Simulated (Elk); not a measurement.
## Single-point calculation of BeSe

The run: single-point calculation of BeSe (F-43m, 2 atoms in the cell). Method and program: DFT, TB-mBJ exchange potential with LDA correlation, all-electron APW+lo, Dirac cores, scalar-relativistic bands with second-variational spin-orbit coupling; ground state (Elk 11.2.3 (patched build)).

The structure derives from an entry of the Crystallography Open Database. It belongs to a series of runs on one base structure; here: TB-mBJ with spin-orbit coupling.

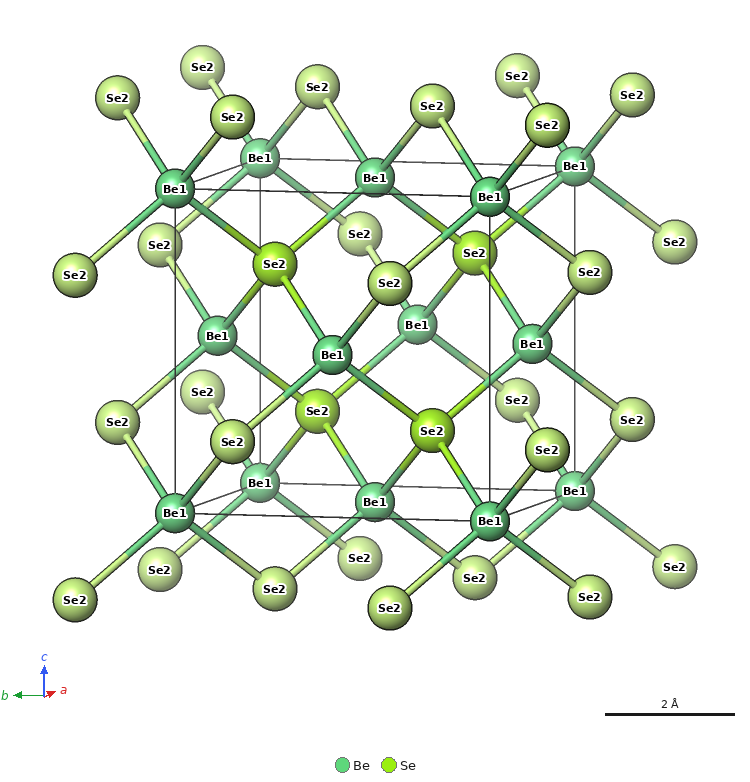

*The structure as given in the input (ball-and-stick view of the cell 4 times as large as that of the calculation, set on its symmetry axes, seen at an oblique angle; neighbours outside the cell are drawn fainter; atoms are numbered from 1 in the order of the input).*

Near neighbours in the crystal (not all of them lie inside the picture): Be has 4 Se at 2.20 Å; Se has 4 Be at 2.20 Å.

**Summary**

- outcome: converged
- space group (tolerance 0.01 Å): F-43m (216)
- energy without exchange and correlation: −2353.898142 hartree
- Fermi energy: 0.204712 hartree
- gap on the k-point mesh: 3.30 eV
- hardware: 1 thread of Arm Neoverse V2, 24 GiB of memory available, shared host
- wall time: 88 s
- peak memory: 0.07 GiB

Warnings of the run: spin-orbit splittings by the second variation are low, by 9 per cent in xenon's p shell and 22 in radon's: local-orbitals by j (lorbdm 7 and 8, zora) mend levels alone; few empty states an atom for a second variation :    5.000000000 they are its basis, with spin, DFT+U, afieldc (12 by default), in Hartree-Fock and RDMFT; 30 and more for pressures; core states of species 1 leak from the muffin-tin; core states of species 2 leak from the muffin-tin.

**Input (elk.in)**
```
tasks
  0

xctype
  100 208 12

rgkmax
  7.5

gmaxvr
  14.0

lmaxapw
  9

lmaxo
  7

lmaxi
  2

nrmtscf
  1.5

lradstp
  4

nempty
  5

epspot
  0.6

epsengy
  1e-07

maxscl
  120

swidth
  0.001

mixtype
  1

beta0
  0.15

spinorb
  .true.

cmagz
  .true.

sppath
  './'

avec
  0.00000000000 4.79045572593 4.79045572593
  4.79045572593 0.00000000000 4.79045572593
  4.79045572593 4.79045572593 0.00000000000

atoms
  2
  'Be.in'
  1
  0.000000000000 0.000000000000 0.000000000000   0.000 0.000 0.000
  'Se.in'
  1
  0.750000000000 0.750000000000 0.750000000000   0.000 0.000 0.000

ngridk
  8 8 8
```

Command:
```bash
OMP_NUM_THREADS=1 elk
```

**Standard output**
```
┌─────────────────────────────────┐
│ Elk code version 11.2.3 started │
└─────────────────────────────────┘

Info(readinput): the functional depends on the density's gradient
 twice the muffin-tin radial points are taken where nrmtscf is not given

┌──────────────────┐
│ Current task : 0 │
└──────────────────┘

Warning(chksvso): spin-orbit splittings by the second variation are low, by 9 per cent in xenon's
 p shell and 22 in radon's: local-orbitals by j (lorbdm 7 and 8, zora) mend levels alone

Warning(init1): few empty states an atom for a second variation :    5.000000000
 they are its basis, with spin, DFT+U, afieldc (12 by default), in Hartree-Fock and RDMFT; 30 and more for pressures

Warning(gndstate): core states of species 1 leak from the muffin-tin :   0.2121061873E-02

Warning(gndstate): core states of species 2 leak from the muffin-tin :   0.2443762826E-03

┌──────────────────┐
│ Elk code stopped │
└──────────────────┘
```

**INFO.OUT (set-up, first and last loops)**
```
┌─────────────────────────┐
│ Elk code version 11.2.3 │
└─────────────────────────┘

All units are atomic (Hartree, Bohr, etc.)

┌─────────────────────────────────────────────────┐
│ Ground-state run starting from atomic densities │
└─────────────────────────────────────────────────┘

Lattice vectors :
   0.000000000       4.790455726       4.790455726
   4.790455726       0.000000000       4.790455726
   4.790455726       4.790455726       0.000000000

Reciprocal lattice vectors :
 -0.6558024608      0.6558024608      0.6558024608
  0.6558024608     -0.6558024608      0.6558024608
  0.6558024608      0.6558024608     -0.6558024608

Unit cell volume      :    219.8672213
Brillouin zone volume :    1.128181873

Muffin-tin inner radius fraction :   0.1000000000E-01

Nuclei treated as point charges

Species : 1 (Be)
 parameters loaded from : Be.in
 name : beryllium
 nuclear charge    :   -4.000000000
 electronic charge :    4.000000000
 atomic mass :    16428.20280
 muffin-tin radius :    1.630000000
 number of radial points in muffin-tin :    449
 inner part over the whole radius :   0.8843509588E-02
 number on inner part of muffin-tin    :    305
 approximate nuclear radius :   0.4290726161E-04
 number of mesh points to nuclear radius :    128
 atomic positions (lattice), magnetic fields (Cartesian) :
  1 :   0.00000000  0.00000000  0.00000000    0.00000000  0.00000000  0.00000000

Species : 2 (Se)
 parameters loaded from : Se.in
 name : selenium
 nuclear charge    :   -34.00000000
 electronic charge :    34.00000000
 atomic mass :    143935.2749
 muffin-tin radius :    2.170000000
 number of radial points in muffin-tin :    749
 inner part over the whole radius :   0.9664425950E-02
 number on inner part of muffin-tin    :    533
 approximate nuclear radius :   0.7785908700E-04
 number of mesh points to nuclear radius :    272
 atomic positions (lattice), magnetic fields (Cartesian) :
  1 :   0.75000000  0.75000000  0.75000000    0.00000000  0.00000000  0.00000000

Total number of atoms per unit cell :    2
Total muffin-tin volume :    60.94296002
 ratio of muffin-tin to unit cell volume :   0.2771807442

Spin treatment :
 spin-polarised
 spin-orbit coupling
 global magnetic field (Cartesian) :    0.000000000       0.000000000       0.000000000
 collinear magnetisation in z-direction

Number of Bravais lattice symmetries :   48
Number of crystal symmetries         :   24
Crystal has no inversion symmetry
Complex Hermitian eigensolver will be used

k-point grid :      8     8     8
k-point offset :    0.000000000       0.000000000       0.000000000
k-point set is reduced with full crystal symmetry group
Total number of k-points :       43

Muffin-tin radius times maximum |G+k| :    7.500000000
 using average radius
Maximum |G+k| for APW functions       :    3.947368421
Maximum (1/2)|G+k|²                   :    7.790858726
Maximum |G| for potential and density :    14.00000000
Constant for pseudocharge density :    8
 order of it for each species :   15  15
 order of it for pair densities of each species (exact exchange by exxq0 0: 16) :    7  15
Radial integration step length :    4

G-vector grid sizes :     32    32    32
Number of G-vectors :    10081

Maximum angular momentum used for
 APW functions            :    9
 outer part of muffin-tin :    7
 inner part of muffin-tin :    2

Total nuclear charge    :   -38.00000000
Total core charge       :    20.00000000
Total valence charge    :    18.00000000
Total excess charge     :    0.000000000
Total electronic charge :    38.00000000

Effective Wigner radius, rₛ :    1.113686001

Number of empty states         :     10
Total number of valence states :     40
Total number of core states    :     20

Third-order local-orbitals added for an l without core states : T
Total number of local-orbitals :     27

Using Libxc version 7.0.0
Exchange-correlation functional :    100   208    12
 mgga_x_tb09; lda_c_pw
 gradient requirement :    6
 meta-GGA
 potential-only functional

Smearing type :    3
 Fermi-Dirac
Smearing width :   0.1000000000E-02
Effective electronic temperature (K) :    315.7750248

Mixing type :    1
 Adaptive linear mixing

Kohn-Sham potential initialised from atomic data

┌──────────────────────────────┐
│ Self-consistent loop started │
└──────────────────────────────┘

┌─────────────────┐
│ Loop number : 1 │
└─────────────────┘

Energies :
 Fermi                       :    -0.37983456530611
 sum of occupied eigenvalues :     -1506.0987351795
 electron kinetic            :      2552.6827342955
 core electron kinetic       :      2308.2195278302
 Coulomb                     :     -4949.2462730766
 Coulomb potential           :     -3815.3978586557
 nuclear-nuclear             :     -291.80861414236
 electron-nuclear            :     -5503.0199964253
 Hartree                     :      845.58233749102
 Madelung                    :     -3041.5473437488
 xc potential                :     -243.38361081930
 xc effective B-field        :    -0.43702934389546E-10
 external B-field            :      0.0000000000000
 exchange                    :      0.0000000000000
 correlation                 :      0.0000000000000
 electron entropic           :    -0.19837693491322E-11
 total energy                :     -2396.5635387811
 (external B-field energy excluded from total)

Charges :
 core                        :    20.00000000
 valence                     :    18.00000000
 interstitial                :    1.973697907
 muffin-tins (core leakage)
  species : 1 (Be)
   atom 1                    :    2.372602847     (  0.1567603056E-02)
  species : 2 (Se)
   atom 1                    :    33.65369925     (  0.7801959724E-04)
 total in muffin-tins        :    36.02630209
 total calculated charge     :    37.99830821
 total charge                :    38.00000000
 error                       :   0.1691790778E-02

Moments :
 interstitial                :   0.2551577808E-20
 muffin-tins
  species : 1 (Be)
   atom 1                    :   0.1237865654E-20
  species : 2 (Se)
   atom 1                    :   0.2984925993E-21
 total in muffin-tins        :   0.1536358253E-20
 total moment                :   0.4087936061E-20

Tran-Blaha '09 constant c :    1.357164904

[... loops left out ...]

┌──────────────────┐
│ Loop number : 22 │
└──────────────────┘

Energies :
 Fermi                       :     0.20471201601380
 sum of occupied eigenvalues :     -1416.8687923666
 electron kinetic            :      2505.9414860983
 core electron kinetic       :      2297.3776142251
 Coulomb                     :     -4859.8396282278
 Coulomb potential           :     -3799.2026634055
 nuclear-nuclear             :     -291.80861414236
 electron-nuclear            :     -5340.9711144628
 Hartree                     :      772.94010037737
 Madelung                    :     -2960.2382965250
 xc potential                :     -123.60761505946
 xc effective B-field        :    -0.59848353176440E-10
 external B-field            :      0.0000000000000
 exchange                    :      0.0000000000000
 correlation                 :      0.0000000000000
 electron entropic           :    -0.19191618776550E-11
 total energy                :     -2353.8981421294
 (external B-field energy excluded from total)

Charges :
 core                        :    20.00000000
 valence                     :    18.00000000
 interstitial                :    3.433947046
 muffin-tins (core leakage)
  species : 1 (Be)
   atom 1                    :    2.537332676     (  0.2121061873E-02)
  species : 2 (Se)
   atom 1                    :    32.02872028     (  0.2443762826E-03)
 total in muffin-tins        :    34.56605295
 total calculated charge     :    37.99756964
 total charge                :    38.00000000
 error                       :   0.2430362711E-02

Moments :
 interstitial                :  -0.2830038170E-20
 muffin-tins
  species : 1 (Be)
   atom 1                    :   0.7931167678E-22
  species : 2 (Se)
   atom 1                    :   0.4776463036E-21
 total in muffin-tins        :   0.5569579804E-21
 total moment                :  -0.2273080190E-20

Tran-Blaha '09 constant c :    1.217639410

┌──────────────────────────────┐
│ Self-consistent loop stopped │
└──────────────────────────────┘

Warning : core states of species 1 leak from the muffin-tin :   0.2121061873E-02

Warning : core states of species 2 leak from the muffin-tin :   0.2443762826E-03

Wrote STATE.OUT
```

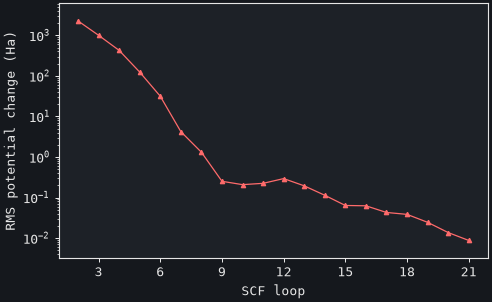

*Convergence of the self-consistent field: RMS potential change against the SCF loop.*

The residual falls almost steadily, with no more than small rises.
